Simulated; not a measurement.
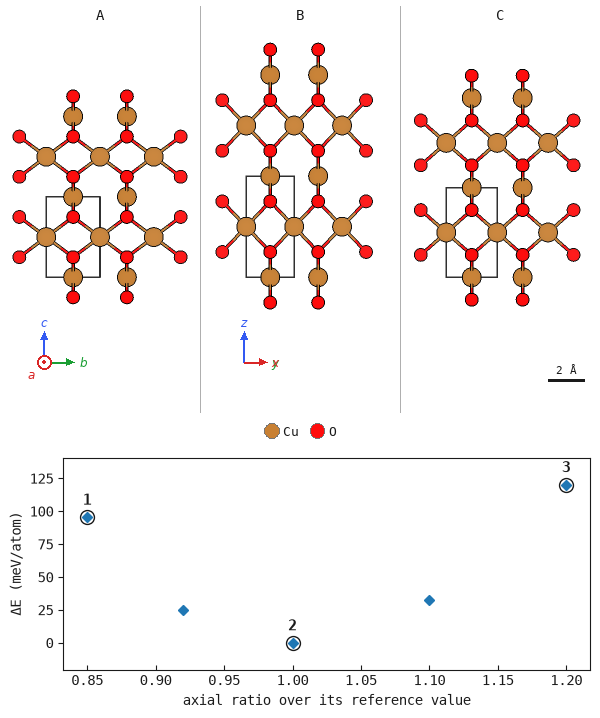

A scan of a crystal of CuO (Cccm): the ratio of the cell's length along z to its lengths across, counted as 1 for the reference, is changed at fixed volume (a c/a path), with the atoms kept at their fractional coordinates. x, y and z are the Cartesian axes of the input. The frames are shuffled; the numbered points of the plot belong to them. The picture is a ball-and-stick view of the cell of the calculation, repeated 2 × 2 × 2 with one cell outlined, seen along the a axis.

These are results of DFT PBEsol, scalar-relativistic, plane waves, PAW, not measurements. (plane-wave cutoff 420 eV; k-point mesh 18 × 18 × 10; occupations gaussian; smearing width 0.15 eV; no spin polarisation). Energies (free energies at the smearing named) are counted from the relaxed crystal.

> Match the frames to the points.

Point 1 is frame A (the relative ratio 0.85, 95.5 meV/atom); 2 is frame C (the relative ratio 1.00, 0.0 meV/atom); 3 is frame B (the relative ratio 1.20, 120.2 meV/atom). The lowest computed point lies at the relative ratio 1.00 (0.0 meV/atom). At the ends of the scan the energy is 95.5 meV/atom (0.85) and 120.2 meV/atom (1.20). The distortion keeps the space group Cccm. At the relative ratio 1.20 the cell of the drawing goes a 2.894 → 2.723 Å, b 2.894 → 2.723 Å, c 5.092 → 5.750 Å.

Timing: 5 of the runs behind this (PBEsol single point; inputs of 4 atoms) took 26 to 27 s of wall time each (median 27 s), on one thread of Arm Neoverse V2. Launch command: `dft run input.yaml --threads 1 --pin off --max-ram 2560MiB --backend cpu --events-out ev --progress --plain --runs-dir out`. The hosts were shared with other jobs. The program was a development build.
